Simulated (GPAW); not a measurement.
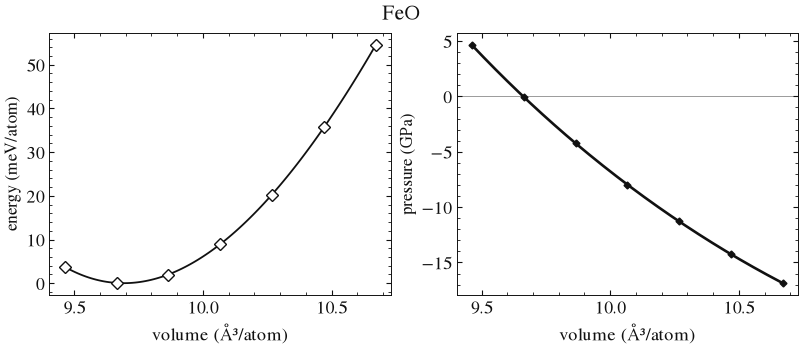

The plot gives the computed energy and pressure against volume for FeO, space group R-3m (No. 166).

Cell as given: a = 3.070 Å, b = 3.070 Å, c = 3.070 Å, α = 59.31°, β = 59.31°, γ = 59.31°; 2 atoms.

Method: PAW DFT in plane waves, on a grid or in atomic orbitals, collinear spins; energies at scaled volumes of the given cell, shape and fractions fixed, counted from the fit's minimum, third-order Birch-Murnaghan fit (GPAW 26.7.0). Level: PBEsol, collinear spin.

| setting | value |
| --- | --- |
| k mesh | 11×11×11 |
| occupations | Fermi–Dirac |
| smearing width | 0.05 eV |
| potentials | PAW data sets made by gpaw setup for the functional |
| wave cutoff | 800 eV |
| program settings | basis pw |

Tabulate the plotted points.

```tsv
volume (Å³/atom)	energy (meV/atom)	pressure (GPa)
9.46	3.71	4.62
9.66	0.06	-0.06
9.87	1.98	-4.24
10.07	8.95	-7.97
10.27	20.30	-11.30
10.47	35.64	-14.26
10.67	54.46	-16.87
```

Note: the atomic fractions, and in a volume scan the shape, are frozen while scaling, which makes layered, chain and framework solids too stiff.

A run of the PBEsol equation of state behind this (2 atoms in its input) took 4.5 min of wall time on 4 MPI ranks of Intel Xeon Platinum 8259CL (Skylake/Cascade Lake). The host was shared with other jobs.
